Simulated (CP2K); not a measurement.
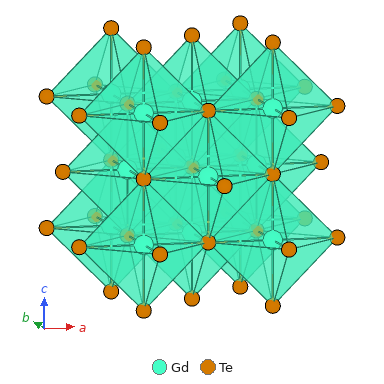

System: GdTe, space group Fm-3m (No. 225). The picture shows the conventional cell.

Starting cell:
```
CELL_PARAMETERS angstrom
4.40235 0.00000 0.00000
2.20117 3.81254 0.00000
2.20117 1.27085 3.59450
ATOMIC_POSITIONS crystal
Gd 0.00000 0.00000 0.00000
Te 0.50000 0.50000 0.50000
```

How it was computed, with CP2K 2026.2: DFT in Gaussian orbitals with a plane-wave density, collinear spins; energies at scaled volumes of the given cell, shape and fractions fixed, counted from the fit's minimum, third-order Birch-Murnaghan fit. Level: PBE, collinear spin.

k mesh 7×7×7; occupations Fermi–Dirac; smearing width 0.05 eV; potentials GTH PBE with UZH DZVP basis; density cutoff 6123 eV; program settings ngrids 4, basis sets Gd DZVP-MOLOPT-SR-GTH-q18, basis sets Te DZVP-MOLOPT-PBE-GTH-q6, cutoff ry 450 Ry, rel cutoff ry 60 Ry.

Describe the result: the energy and pressure against volume. The volume takes the values 28.36, 28.96, 29.56, 30.17, 30.77, 31.37, 31.98 Å³/atom.

A third-order Birch–Murnaghan fit gives V0 = 30.27 Å³/atom, B0 = 64.2 GPa and B′ = 4.5. The energy is 27.35 meV/atom at volume 28.36 Å³/atom and 17.39 meV/atom at 31.98 Å³/atom; the lowest computed point is at volume 30.17 Å³/atom (0.07 meV/atom). The pressure falls from 4.86 GPa at volume 28.36 Å³/atom to −3.11 GPa at 31.98 Å³/atom, and changes sign near 30.27 Å³/atom.

```
volume (Å³/atom)  energy (meV/atom)  pressure (GPa)
           28.36              27.35            4.86
           28.96              12.35            3.14
           29.56               3.47            1.60
           30.17               0.07            0.22
           30.77               1.60           -1.01
           31.37               7.52           -2.12
           31.98              17.39           -3.11
```

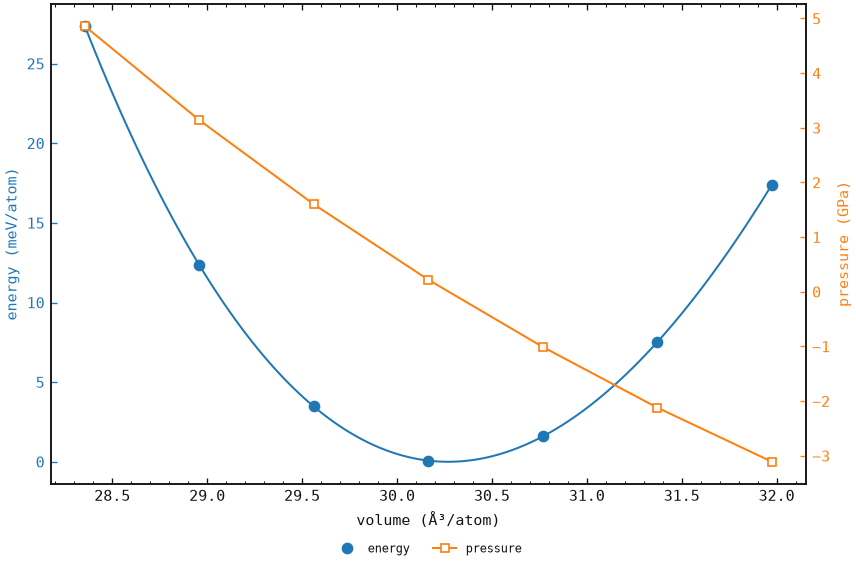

The PBE equation of state behind this (2 atoms in its input) needed 19 min on 4 threads of Arm Neoverse V1. The host was shared with other jobs, which can slow a run.
